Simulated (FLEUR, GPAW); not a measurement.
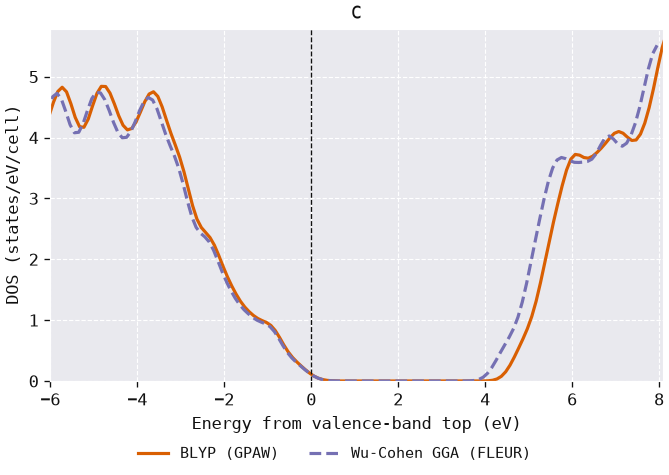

Total densities of states of C, space group P6_3/mmc (No. 194), 12 atoms in the cell (a = 2.522 Å, c = 12.356 Å (hexagonal axes)), by two methods on the same cell. The DOS curves are built from the levels of the k mesh with Gaussians 0.55 eV wide, which also blur the band edges; ripples of that width can come from the mesh. Each is counted from its own valence-band top.

Question: What changes from one method to the other?

Answer: BLYP (GPAW) gives a gap of 4.67 eV and Wu-Cohen GGA (FLEUR) gives a gap of 4.28 eV.

Settings. BLYP (GPAW): PAW data sets generated in the run's folder for this functional, no spin polarisation, no spin-orbit coupling, 12×12×3 k mesh, 800 eV cutoff, Fermi-Dirac smearing of 0.05 eV (GPAW 26.7.0). Wu-Cohen GGA (FLEUR): Wu-Cohen GGA, all-electron, no spin polarisation, no spin-orbit coupling, 12×12×3 k mesh, Fermi-Dirac smearing of 0.05 eV (FLEUR MaX-R8.1 (later development tree)).

Gaps are the smallest over all k points computed. The two runs differ in program as well. LDA, GGA and most meta-GGA functionals understate gaps. This is a hexagonal form of diamond, not graphite. The cell is at 11 GPa in BLYP.

Wall-clock times with 12 atoms in the input: GPAW, 11 min on one thread of AMD EPYC 7R13 (Zen 3). Time covers all that its run computed. The hosts were shared, so the times are rough.
